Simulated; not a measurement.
**A series of single points on SiO2**

System: SiO2 (P2₁2₁2, 6 atoms in the cell).
Method: DFT PBE, scalar-relativistic, plane waves, PAW, PAW set soft_1, no spin polarisation.

The 6 runs differ only in the geometry, by a shift of atoms along one path in a fixed cell. The shift s is measured from run 4: O4 moves along the Cartesian direction (−0.71, −0.71, 0.00), and O3, O5 and O6 with it in fixed proportion. The structure derives from a Materials Project entry.

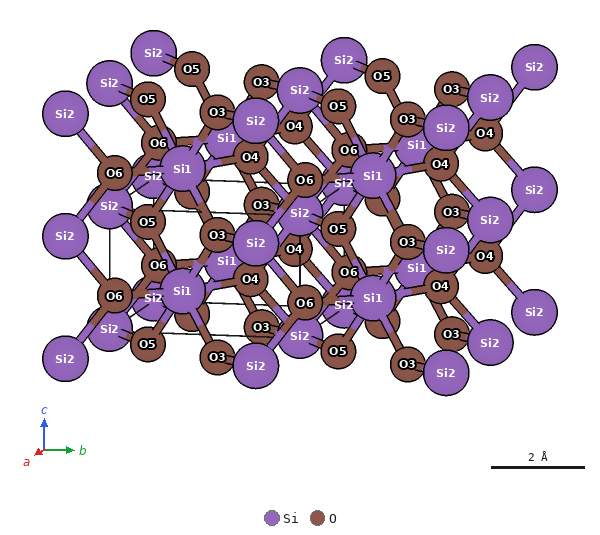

Figure 1. The structure of run 4 (ball-and-stick view of the cell of the calculation, repeated 2 × 2 × 2, seen slightly off an axis; atoms are numbered from 1 in the order of the input). An atom can appear more than once, as a periodic image.

### Input of run 4
```yaml
crystal:
  lattice:
    - [4.2358788266, 0.0, 0.0]
    - [0.0, 4.2358788266, 0.0]
    - [0.0, 0.0, 2.6897743046]
  atoms:
    - { symbol: Si, position: [0.5, 0.5, 0.4785855639] }
    - { symbol: Si, position: [0.0, 0.0, 0.0214144361] }
    - { symbol: O, position: [0.6650682551, 0.7209573303, -0.0093168601] }
    - { symbol: O, position: [0.1650682551, 0.7790426697, 0.5093168601] }
    - { symbol: O, position: [0.3349317449, 0.2790426697, -0.0093168601] }
    - { symbol: O, position: [0.8349317449, 0.2209573303, 0.5093168601] }
basis:
  ecutwfc: 520.0
kpoints:
  mp_grid: { grid: [6, 6, 8] }
hamiltonian:
  xc: pbe
  pseudopotentials: { kind: paw, paw: { folder: soft_1 } }
scf:
  occupations: { method: gaussian, width: 0.05 }
output:
  forces: true
  stress: true
  eigenvalues: true
```

Command:
```bash
dft run input.yaml --threads 2 --pin off --max-ram 4096MiB --backend cpu --events-out ev --progress --plain --runs-dir out
```

Lattice vectors (Å) and fractional positions of run 4:
```
   4.235879    0.000000    0.000000
   0.000000    4.235879    0.000000
   0.000000    0.000000    2.689774
Si  0.500000  0.500000  0.478586
Si  0.000000  0.000000  0.021414
O   0.665068  0.720957 -0.009317
O   0.165068  0.779043  0.509317
O   0.334932  0.279043 -0.009317
O   0.834932  0.220957  0.509317
```

Run 3 differs from it as follows:
```diff
-    - { symbol: O, position: [0.6650682551, 0.7209573303, -0.0093168601] }
-    - { symbol: O, position: [0.1650682551, 0.7790426697, 0.5093168601] }
-    - { symbol: O, position: [0.3349317449, 0.2790426697, -0.0093168601] }
-    - { symbol: O, position: [0.8349317449, 0.2209573303, 0.5093168601] }
+    - { symbol: O, position: [0.674383101, 0.7116424844, -0.0093168601] }
+    - { symbol: O, position: [0.174383101, 0.7883575156, 0.5093168601] }
+    - { symbol: O, position: [0.325616899, 0.2883575156, -0.0093168601] }
+    - { symbol: O, position: [0.825616899, 0.2116424844, 0.5093168601] }
```

### Results, with one run withheld

```csv
run,shift s of O4 (Å),"free energy per atom, from the lowest run given (meV)",pressure (GPa),gap on the mesh (eV),force along the path (eV/Å)
1,−0.1674,0.00,0.32,5.02,0.000
2,−0.1116,3.01,0.07,5.04,−0.654
3,−0.0558,?,?,?,?
4,0.0000,29.66,−1.80,5.13,−2.336
5,0.0558,56.77,−3.21,5.17,−3.546
6,0.1116,96.76,−4.73,5.01,−5.124
```

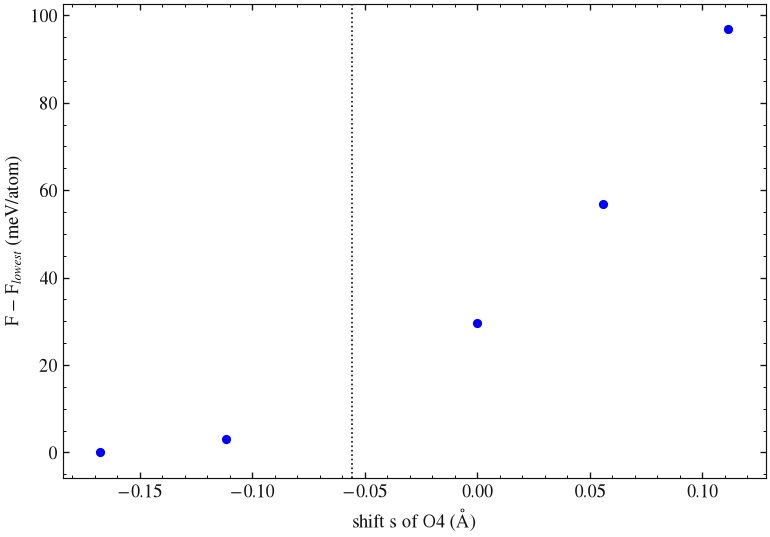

Figure 2. Free energy per atom of the runs given; the dotted line marks run 3.

What should run 3 give?

A cubic polynomial in the coordinate, fitted to the 5 runs given, misses them by at most 0.17 meV per atom. With x = s + 0.0223, it reads F = 21.486 + 324.22 x + 1504.5 x² + 2013.9 x³ (meV per atom). At run 3 it gives 12.24 meV per atom, and the run itself gives 12.46. The slope of the fit gives a force −dF/ds of −1.381 eV/Å along the path (summed over the atoms that move), and the printed forces give −1.402 eV/Å. The fit has no minimum inside this range. The gap on the mesh lies between 5.01 eV (run 6) and 5.17 eV (run 5); run 3 has 5.08 eV. These are gaps of this functional on this mesh, which can miss the band edges; they aren't the measured gap.

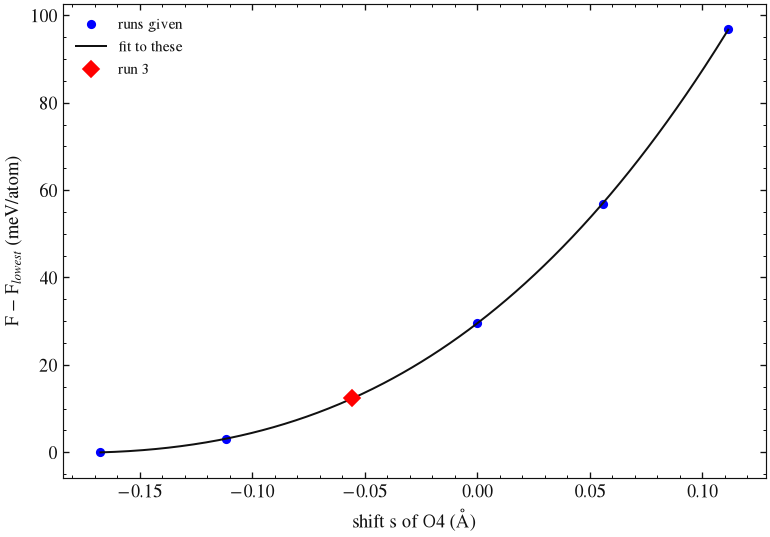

Figure 3. The fit and the withheld run.

### Output, shortened to warnings, some set-up lines, iterations and results (run 3)
```
Basis set: ecut = 520 eV, 1283 PW (Γ), exchange–correlation on 64×64×48 points (8 copies of the dense FFT grid, shifted against one another)
Symmetry: 4 space group operations
k-points: 80 of 288 (time reversal used)
Initial density: superposition of atomic densities (chi_scale 0.1, normalization cell, long waves kept (reshape's long-wave potential 0.00 eV rms))
[...]
SCF iter   1: F=—  HF=-3549.044220 eV  |F-HF|=—  |Δ(HF+E_count)|=         —  Δρ=1.43e-1  dr2=8.06e0  ethr=3.10e-3  ⟨swp⟩=6.0  Hψ=9572  notcnv=0  defer=1
SCF iter   2: F=—  HF=-3547.063824 eV  |F-HF|=—  |Δ(HF+E_count)|=    1.98e0  Δρ=6.66e-2  dr2=8.17e-1  ethr=3.10e-3  ⟨swp⟩=3.5  Hψ=4696  notcnv=0  defer=146
SCF iter   3: F=—  HF=-3546.892984 eV  |F-HF|=—  |Δ(HF+E_count)|=   1.71e-1  Δρ=2.35e-2  dr2=9.63e-2  ethr=2.55e-3  ⟨swp⟩=2.5  Hψ=3498  notcnv=0  defer=148
SCF iter   4: F=—  HF=-3546.924319 eV  |F-HF|=—  |Δ(HF+E_count)|=   3.13e-2  Δρ=1.69e-3  dr2=5.83e-4  ethr=3.01e-4  ⟨swp⟩=2.3  Hψ=2176  notcnv=0  defer=148
SCF iter   5: F=—  HF=-3546.924849 eV  |F-HF|=—  |Δ(HF+E_count)|=   5.30e-4  Δρ=2.52e-4  dr2=8.18e-6  ethr=1.82e-6  ⟨swp⟩=2.1  Hψ=2869  notcnv=0  defer=68
SCF iter   6: F=—  HF=-3546.924898 eV  |F-HF|=—  |Δ(HF+E_count)|=   4.92e-5  Δρ=2.82e-5  dr2=2.32e-7  ethr=2.56e-8  ⟨swp⟩=2.0  Hψ=2881  notcnv=0  defer=68
SCF iter   7: F=-3546.924898 eV  HF=-3546.924898 eV  |F-HF|=2.58e-9  |Δ(HF+E_count)|=   1.40e-7  Δρ=3.59e-6  dr2=2.65e-9  ethr=3.13e-10  ⟨swp⟩=10.5  Hψ=8768  notcnv=0
SCF 1 converged in 7 iterations: F = -3546.924898 eV  dr2 = 2.65e-9
SCF converged after 7 iterations
Free energy (F): -3546.924898 eV
Harris-Foulkes:  -3546.924898 eV  (|F-HF|=2.58e-9)
Internal energy: -3546.924898 eV  (E = F + TS)
E sigma→0 (E₀):  -3546.924898 eV
Fermi energy:    12.393101 eV
--- Per-component energies (eV) ---
  E_band       = 52.752642
  E_kinetic    = 782.511696
  E_local      = -1224.288753  (includes V_loc(G=0)·N_el)
  E_nonlocal   = 249.282896
  E_hartree    = 447.491938
  E_xc         = -404.114191
  E_vxc        = -468.340517  (∫ρ·V_xc dr)
  E_paw        = -1677.644450  (= ΣΔE_a)
  E_vpaw       = -181.396375  (= ΣTr[D̂ρ^β])
  E_aug_tail   = 0.000864  (compensation charges beyond the density's cutoff)
  E_ewald      = -1720.164897
  E_smearing   = -0.000000  (= −TS)
  E_closure    = -0.000000  (closes the sum)
  Σ components = -3546.924898   (vs F -3546.924898, Δ=0.00e0)
--- Forces (eV/Å), atoms counted from 1 ---
  atom   1  Si     0.00000000     0.00000000     0.79393326
  atom   2  Si     0.00000000     0.00000000    -0.79393326
  atom   3  O      0.22278938    -0.27296213     0.20477187
  atom   4  O      0.22278938     0.27296213    -0.20477187
  atom   5  O     -0.22278938     0.27296213     0.20477187
  atom   6  O     -0.22278938    -0.27296213    -0.20477187
  max |Σ_I F_I| component: 5.55e-17 eV/Å
--- Stress (GPa, compression-positive) ---
        4.161258       0.000000       0.000000
        0.000000      -5.351920       0.000000
        0.000000       0.000000      -0.800262
  P = ⅓ Tr σ = -0.6636 GPa (-6.636 kbar)
```

Timing: 6 timed runs behind this (PBE single point; inputs of 6 atoms) took 3.6 to 5.6 s of wall time each (median 5.3 s), on 2 threads of AMD EPYC 7R43 (Zen 3). The hosts were shared, and the program was a development build.
